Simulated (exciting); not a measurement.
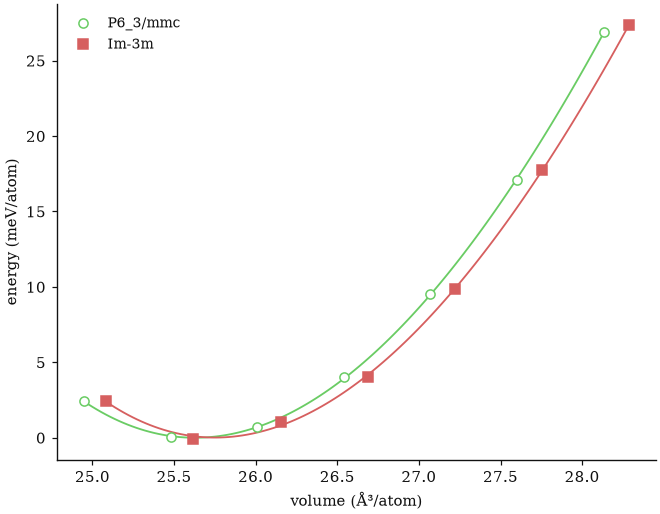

The plot gives the computed energy against volume, with one curve for each structure, for In. Each energy curve has its own zero, so the curves don't rank the structures.

Calculation (exciting sodium): all-electron LAPW DFT, no spin polarisation; energies at scaled volumes of the given cell, shape and fractions fixed, counted from the fit's minimum, third-order Birch-Murnaghan fit. Level: PBEsol.

```tsv
setting	value
occupations	Fermi–Dirac
smearing width	0.05 eV
potentials	all electron LAPW+lo, shipped species files
```

Settings that differ: P6_3/mmc: k mesh 9×9×5; Im-3m: k mesh 10×10×10.

The numbers behind the figure:

P6_3/mmc:
| volume (Å³/atom) | energy (meV/atom) |
| --- | --- |
| 24.95 | 2.44 |
| 25.48 | 0.02 |
| 26.01 | 0.70 |
| 26.54 | 4.02 |
| 27.07 | 9.52 |
| 27.60 | 17.07 |
| 28.13 | 26.91 |

Im-3m:
| volume (Å³/atom) | energy (meV/atom) |
| --- | --- |
| 25.08 | 2.41 |
| 25.62 | −0.08 |
| 26.15 | 1.04 |
| 26.69 | 4.05 |
| 27.22 | 9.83 |
| 27.75 | 17.76 |
| 28.29 | 27.38 |

Caveats: the atomic fractions, and in a volume scan the shape, are frozen while scaling, which makes layered, chain and framework solids too stiff.

Run times: 14 of the runs behind this (PBEsol equation of state) took 27 s to 2.4 min of wall time each (median 76 s), on one thread of Arm Neoverse V1 or Arm Neoverse V2. Launch command: `OMP_NUM_THREADS=1 exciting_smp`. The hosts were shared with other jobs, which can slow a run.
